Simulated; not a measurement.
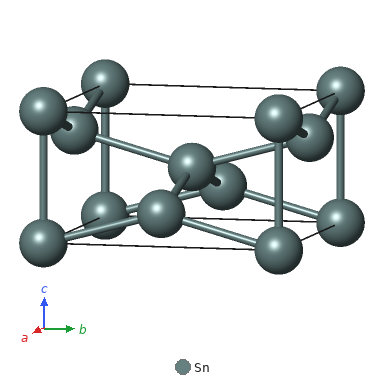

System: Sn, space group I4_1/amd (No. 141). The picture shows the conventional cell.

Structure:
```
CELL_PARAMETERS angstrom
-2.91590 2.91590 1.59070
2.91590 -2.91590 1.59070
2.91590 2.91590 -1.59070
ATOMIC_POSITIONS crystal
Sn 0.00000 0.00000 0.00000
Sn 0.75000 0.25000 0.50000
```

Input of one of the runs behind the figure:
```
crystal:
  lattice:
    - [-2.9255372805, 2.9255372805, 1.5959345903]
    - [2.9255372805, -2.9255372805, 1.5959345903]
    - [2.9255372805, 2.9255372805, -1.5959345903]
  atoms:
    - { symbol: Sn, position: [0.0, 0.0, 0.0] }
    - { symbol: Sn, position: [0.75, 0.25, 0.5] }
kpoints:
  mp_grid: { grid: [15, 15, 15] }
scf:
  occupations: { method: fermi_dirac, width: 0.05 }
hamiltonian:
  xc: lda
  pseudopotentials: { kind: paw }
output:
  forces: true
  stress: true
  eigenvalues: true
  efg: { contact_densities: true }
```

Launched with:
```bash
dft run input.yaml --threads 1 --pin off --max-ram 3072MiB --backend cpu --events-out ev --progress --plain --runs-dir out
```

How it was computed, with an electronic-structure code: periodic Kohn-Sham DFT of a crystal at fixed atoms, scaled to the stated factor times the given cell; pressure positive in compression. Level: LDA.

- method: frozen-core PAW
- relativity: scalar
- k mesh: 15×15×15
- occupations: Fermi–Dirac
- smearing width: 0.05 eV
- wave cutoff: 420 eV
- PAW set: soft_2

V(given) is 27.05 Å³/atom.

What does the calculation give for the pressure against V/V(given)? The V/V(given) takes the values 0.94, 0.98, 0.99, 1.01, 1.04, 1.06.

The pressure falls from 1.878 GPa at V/V(given) 0.94 to −4.358 GPa at 1.06, and changes sign near 0.97. The volume at zero pressure from a fit of the pressures is 26.2 Å³/atom. The bulk modulus from that fit is 59.7 GPa.

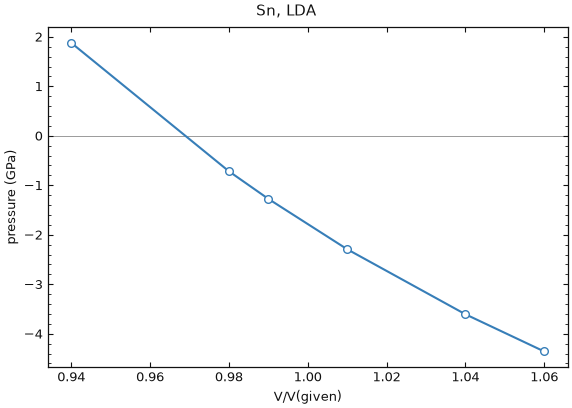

Caveats: PAW files made with PBE; field gradient without spin-orbit coupling on heavy atoms; no gap: field gradients move with the k mesh; the atomic fractions, and in a volume scan the shape, are frozen while scaling, which makes layered, chain and framework solids too stiff.

Timing: 6 timed runs behind this (inputs of 2 atoms) took 14 to 20 s of wall time each (median 15 s), on one thread of Arm Neoverse V2. The hosts were shared, so the times are rough. The program was a development build.
